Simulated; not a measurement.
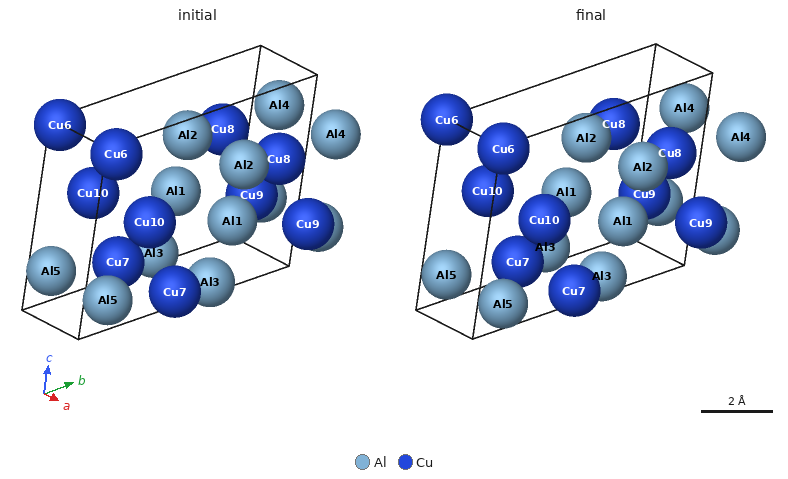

The structure of crystalline AlCu (set up in P1) before (left) and after (right) a relaxation, at one scale.

The picture is a spheres-only view of the cell of the calculation, reduced to other axes, repeated 2 × 1 × 1 with one cell outlined, seen slightly off an axis. Lengths and directions refer to the drawn axes.

Case: input fault: a relaxation cut at too few steps.

Computed with DFT PBE, scalar-relativistic, plane waves, PAW. Set-up: plane-wave cutoff 420 eV; k-point mesh 6 × 6 × 6; occupations gaussian; smearing width 0.1 eV; no spin polarisation; cell and atoms relaxed; force threshold 0.005 eV/Å; at most 3 steps.

Question: What changed between the two?

Answer: The relaxation stopped without meeting its thresholds, so the last structure isn't shown to be converged. It used up its limit of 3 steps. Al4 moves most relative to the cell: 0.32 Å roughly along [1 3 −2]. Largest moves by element: Al 0.32 Å, Cu 0.27 Å. The drawn cell changes as follows: a 4.105 → 4.093 Å (−0.3 %), b 6.372 → 6.403 Å (+0.5 %), c 6.373 → 6.408 Å (+0.6 %), γ 71.2° → 71.0°; the volume changes by +0.6 %. Among the contacts that change: Al5–Cu6 2.926 → 2.577 Å, Al4–Cu6 2.075 → 2.419 Å, Al2–Cu8 2.967 → 2.699 Å, Al5–Cu8 2.497 → 2.756 Å. Among the angles between lasting bonds that change: Cu9–Al1–Cu10 173.1° → 179.5°, Cu7–Al1–Cu10 58.5° → 63.2°, Cu8–Al1–Cu10 120.7° → 116.0°. The space group stays P1 (No. 1). After 2 geometry steps the energy has fallen by 169 meV per atom. The largest force component goes from 4 to 0.44 eV/Å. Pressure: 5.91 GPa at the start and 0.04 GPa at the end.

Time and hardware: the PBE cell relaxation behind this (10 atoms in its input) lasted 92 s of wall time on 2 threads of Intel Xeon 6975P-C (Granite Rapids), with a peak memory of 1 GiB. The command was `dft run input.yaml --threads 2 --pin off --max-ram 5120MiB --backend cpu --events-out ev --progress --plain --runs-dir out`. The host was shared, and the program was a development build.
